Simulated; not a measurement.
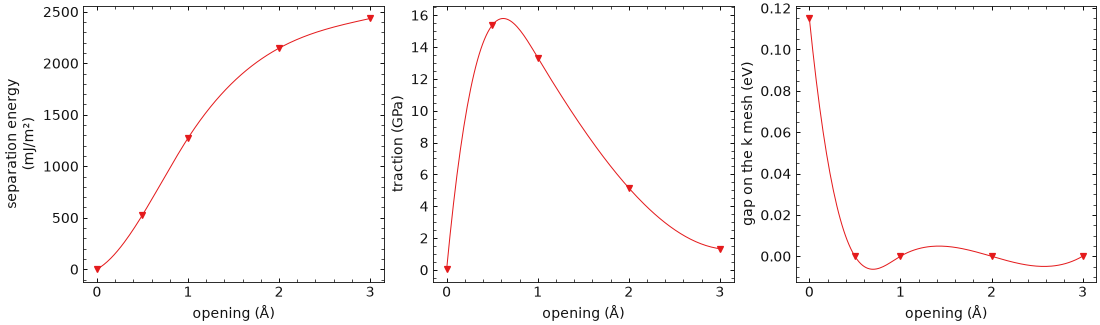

The picture above shows the separation energy, traction and gap on the k mesh against opening for InGaAs₂, space group R3m (No. 160).

Structure:
```
CELL_PARAMETERS angstrom
-2.08169 -3.60559 0.00000
2.08169 -3.60559 0.00000
0.00000 0.00000 20.48012
ATOMIC_POSITIONS crystal
In 0.00000 0.00000 0.55940
In 0.33333 0.33333 0.89273
In 0.66667 0.66667 0.22607
Ga 0.00000 0.00000 0.05978
Ga 0.33333 0.33333 0.39311
Ga 0.66667 0.66667 0.72644
As 0.00000 0.00000 0.94028
As 0.33333 0.33333 0.27361
As 0.66667 0.66667 0.60694
As 0.00000 0.00000 0.43035
As 0.33333 0.33333 0.76368
As 0.66667 0.66667 0.09701
```

Computed with an electronic-structure code: rigid opening of a crystal across a plane by lengthening cell vector c along the normal, one cut a cell, unrelaxed, by plane-wave density functional theory with PAW datasets, free energies less that of the undisturbed cell; scalar-relativistic. Level: r2SCAN, no spin polarisation.

wave cutoff 500 eV; k mesh 9×9×2; occupations Gaussian; smearing width 0.03 eV; k shift (0, 0, 0) (mesh steps); start relaxed; height of the cut 0 (fraction of cell vector c).

### Read off the course of the separation energy.

It rises from 0.0 mJ/m² at opening 0.0 Å to 2434.5 mJ/m² at 3.0 Å.

### Read off the course of the traction.

It goes from 0.04 GPa at opening 0.0 Å to 1.33 GPa at 3.0 Å, not monotonically, with a high of 15.37 GPa at 0.5 Å.

### How does the gap on the k mesh respond?

It is closed at 4 of the 5 points and is largest, 0.115 eV, at 0.0 Å.

Limits of the calculation: narrow smearing for a metal; odd k mesh can miss points on the zone edge.

Timing: 5 of the runs behind this (r2SCAN single point; inputs of 12 atoms) took 22 to 49 s of wall time each (median 30 s), on 2 threads of AMD EPYC 9R45 (Zen 5). Launch command: `dft run input.yaml --threads 2 --pin off --max-ram 5120MiB --backend cpu --events-out ev --progress --plain --runs-dir out`. The hosts were shared, so the times are rough. The program was a development build.
